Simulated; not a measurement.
Consider Ta2N.

```cif
data_structure
_symmetry_space_group_name_H-M 'P 1'
_symmetry_Int_Tables_number 1
_cell_length_a 3.0017
_cell_length_b 3.0017
_cell_length_c 4.9438
_cell_angle_alpha 90.000
_cell_angle_beta 90.000
_cell_angle_gamma 120.000
_cell_volume 38.58
loop_
_atom_site_label
_atom_site_type_symbol
_atom_site_fract_x
_atom_site_fract_y
_atom_site_fract_z
_atom_site_occupancy
Ta1 Ta 0.66667 0.33333 0.74626 1
Ta2 Ta 0.33333 0.66667 0.25374 1
N1 N 0.00000 0.00000 0.00000 1
```

Space group P-3m1; a structure from a database of computed crystals, not necessarily the ambient phase; changed on purpose from its base cell (strain -0.025 along x and y, +0.025 along z, atoms carried along); not relaxed (largest force 0.6 eV/Å); computed pressure about 9 GPa in this cell; computed without spin polarisation.

These are results of DFT PBEsol, scalar-relativistic, plane waves, PAW, not measurements.

Question: What will maps of the valence pseudo-density and electron localisation function show?

Answer: Ta–N (2.14 Å): ρ at the midpoint is about 0.65 e/Å³; the ELF peaks at about 0.80 in the valence shell of N, 0.6 Å from its nucleus, and drops to about 0.20 between the two atoms (no shared electron pair shows on this line).
Ta–Ta (2.99 Å): ρ is about 0.28 e/Å³ halfway; the ELF is about 0.35 at the midpoint.
Ta–Ta (3.05 Å): the density is about 0.26 e/Å³ at the midpoint; the ELF is about 0.20 at the midpoint: no localised pair shows between them.
The ELF has a maximum of about 0.75 in the space between the atoms, 1.8 Å from four Ta atoms, on no atom or two-centre bond.

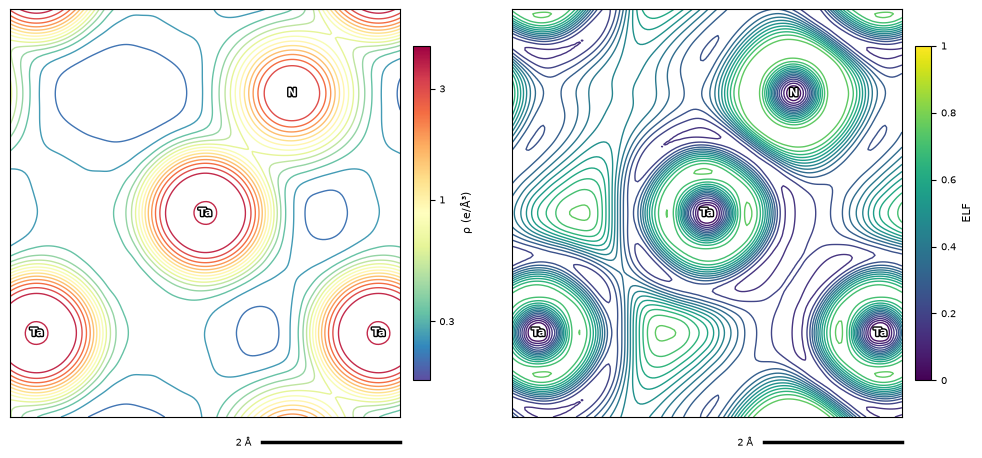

Computed valence pseudo-density and electron localisation function on the (110) plane of the conventional cell, in this order. 

The density is the valence pseudo-density of a PAW calculation; it isn't the true density close to the nuclei.

The PBEsol single point behind this (3 atoms in its input) took 3.9 s of wall time on 2 threads of Intel Xeon 6975P-C (Granite Rapids), with a peak memory of 0.51 GiB. Launch command: `dft run input.yaml --threads 2 --pin off --max-ram 5120MiB --backend cpu --events-out ev --progress --plain --runs-dir out`. The host was shared, and the program was a development build.
